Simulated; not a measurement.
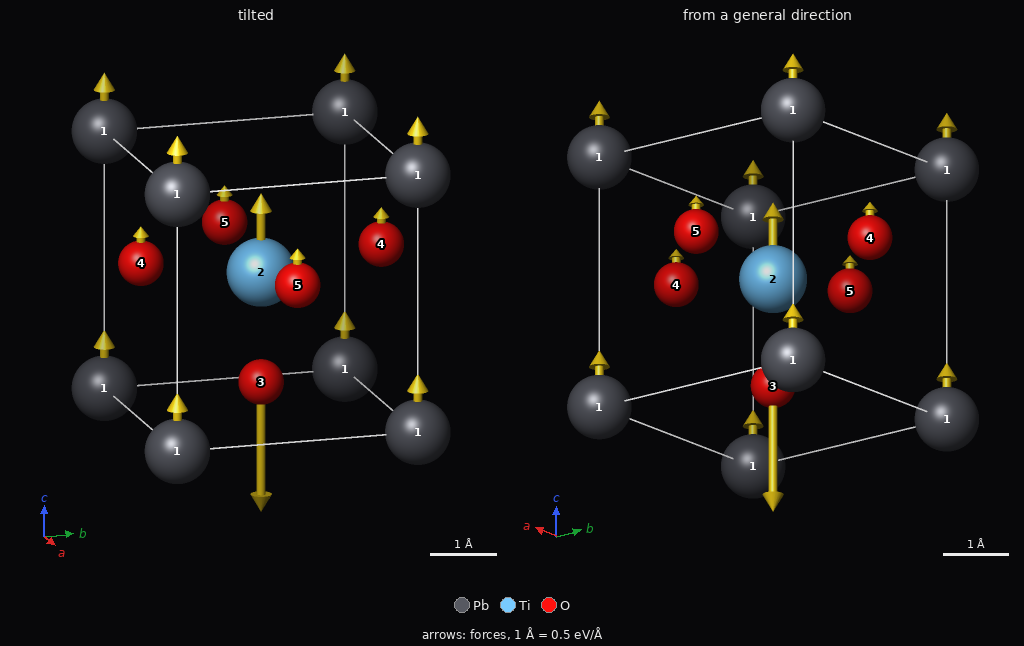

The figure gives a spheres-only picture of the atoms, viewed slightly off an axis and from a general direction. One simulation cell is framed, with atoms on its boundary repeated. The arrows are the computed forces on the atoms.

System: TiPbO$_{3}$. The calculation used DFT, PAW plane waves, PBE, with an energy cutoff of 420 eV, Brillouin-zone sampling on a 7×7×6 mesh, Fermi-Dirac smearing of 0.048 eV, no spin polarisation.

Question: Is the structure at a minimum of the energy?

Answer: No. The atoms still feel forces of up to about 0.87 eV/Å, far above a usual threshold of 0.01 to 0.03 eV/Å.

Question: Where does the largest force act?

Answer: O3, about 0.87 eV/Å.

About the cell: it is a measured structure from the Crystallography Open Database, scaled to 96.9 % of the listed volume, and it is unrelaxed. A calculation with the program used it as input.

Run time: the run behind this (5 atoms in its input) took 47 s on one thread (processor not recorded). The program was a development build.
